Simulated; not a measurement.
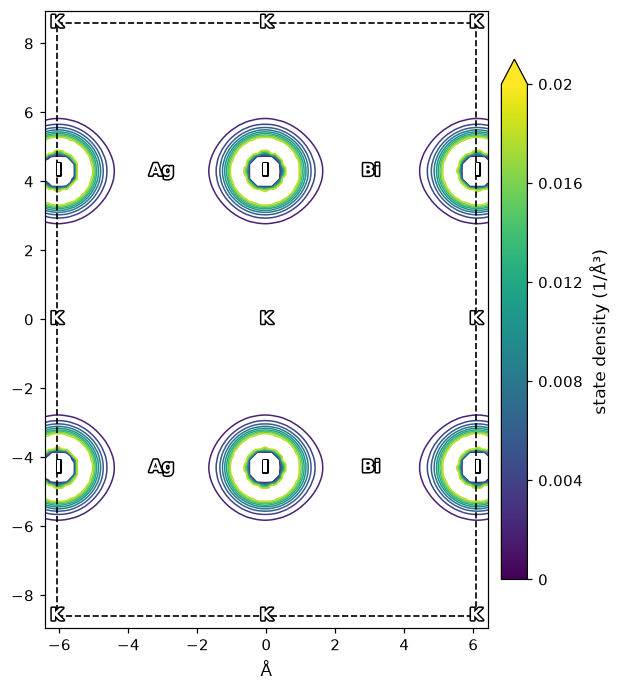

*K2AgBiI6. Density of the Kohn–Sham states from −11.88 to −11.40 eV about the valence-band maximum (a separate group of bands), scaled to one electron a cell: a map on the (011) plane of the conventional cell.*

Space group Fm-3m. Spin-orbit coupling, left out here, splits and shifts the levels of such heavy elements, by tenths of an eV up to several eV. The cell comes from a database of computed structures, not from a measurement.

The calculation used DFT PBE, scalar-relativistic, plane waves, PAW.

In a PAW calculation such maps are meaningful between the atoms, not at the nuclei.

Q: What is the character of these states?

A: Löwdin projections on the PAW files' atomic orbitals give I 5s (95 %). In space (atomic cells sized by Bader volumes) the density divides as I over 95 %, Bi little, Ag little and K little. The group holds 10 electrons when full, in the cell of the calculation (10 atoms). Little of the density lies between the atoms' surroundings.

Of two timed runs behind this (inputs of 10 atoms), the shorter took 20 s of wall time and the longer 60 s, on 2 threads of Arm Neoverse N1. The hosts were shared, so the times are rough. The program was a development build.
